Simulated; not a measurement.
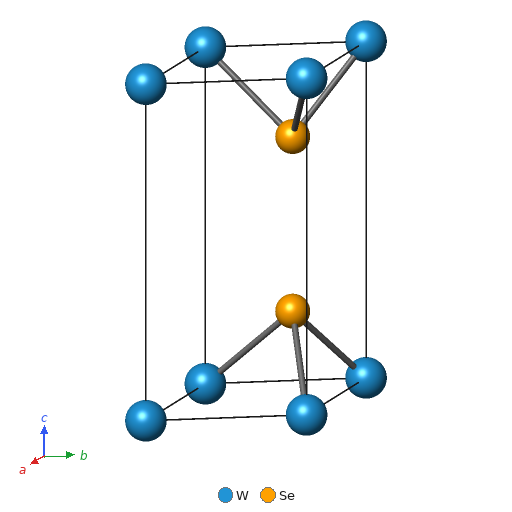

System: substitution (removed W, added Se) in WSe₂. The picture shows the cell.

Structure:
```yaml
crystal:
  lattice:
    - [3.27900, 0.00000, 0.00000]
    - [-1.63950, 2.83970, 0.00000]
    - [0.00000, 0.00000, 7.00560]
  atoms:
    - { symbol: W, position: [0.00000, 0.00000, 0.00000] }
    - { symbol: Se, position: [0.33333, 0.66667, 0.24060] }
    - { symbol: Se, position: [0.33333, 0.66667, 0.75940] }
```

Method: charge states of a point defect in a periodic supercell, each relaxed, energies over the elements' standard states with the Fermi level at the host's valence band top, point-charge and potential alignment terms added, no band filling term, levels over that top; plane waves with PAW datasets; energies extrapolated to zero smearing. Level: PBE with D3(BJ), allowed.

```json
{"setting": "host atoms in supercell", "value": "36"}
{"setting": "wave cutoff", "value": "420 eV"}
{"setting": "k mesh", "value": "2×2×2"}
{"setting": "occupations", "value": "Gaussian"}
{"setting": "smearing width", "value": "0.01 eV"}
{"setting": "k shift", "value": "(0.5, 0.5, 0.5) (mesh steps)"}
{"setting": "start displacement", "value": "0.05 Å"}
{"setting": "defect kind", "value": "substitution"}
{"setting": "removed element", "value": "W"}
{"setting": "added element", "value": "Se"}
{"setting": "defect place", "value": "(0, 0, 0) (fraction of the host cell vector)"}
{"setting": "host gap", "value": "1.245 eV"}
{"setting": "static dielectric xx yy zz", "value": "(14.19, 14.19, 5.3)"}
```

Describe the result: the formation energy of each charge state against the Fermi level.

The stable charge changes at 0.10 eV (+1/0) and 0.77 eV (0/−1) above the valence band top. Of the charges run, the lowest is +1 at the valence band top, 0 at mid-gap and −1 at the conduction band bottom, 1.25 eV higher. With the Fermi level at mid-gap the formation energy is 4.8 eV against the elements' standard states.

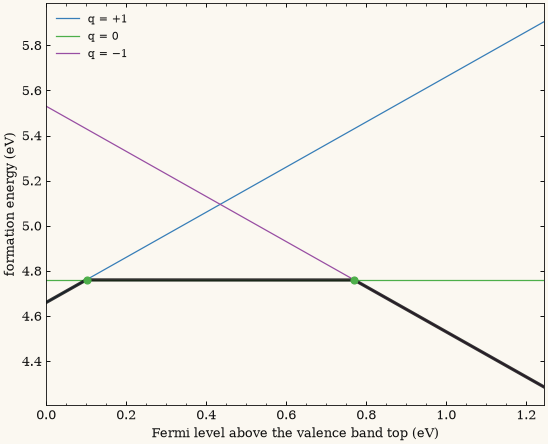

The thick line follows the lowest charge state; the axis spans the host's computed gap.

Note: a crossing between the sampled k points may be missed; charged cell in a neutralising background; coarse k mesh; fractional moment from partly filled bands; narrow smearing for a metal; potential alignment in doubt; random start near the defect, other minima possible; small supercell.

Wall times with 36 atoms in the input: PBE+D3(BJ) single point, 14 s on 4 threads of Intel Xeon 6975P-C (Granite Rapids); PBE+D3(BJ) relaxation (3 runs), 5 to 9.5 min each on 4 threads of Intel Xeon Platinum 8488C (Sapphire Rapids). Launch command: `dft run input.yaml --threads 4 --pin off --max-ram 10240MiB --backend cpu --events-out ev --progress --plain --runs-dir out`. Each time covers all that its run computed. The machines were shared, and the program was a development build.
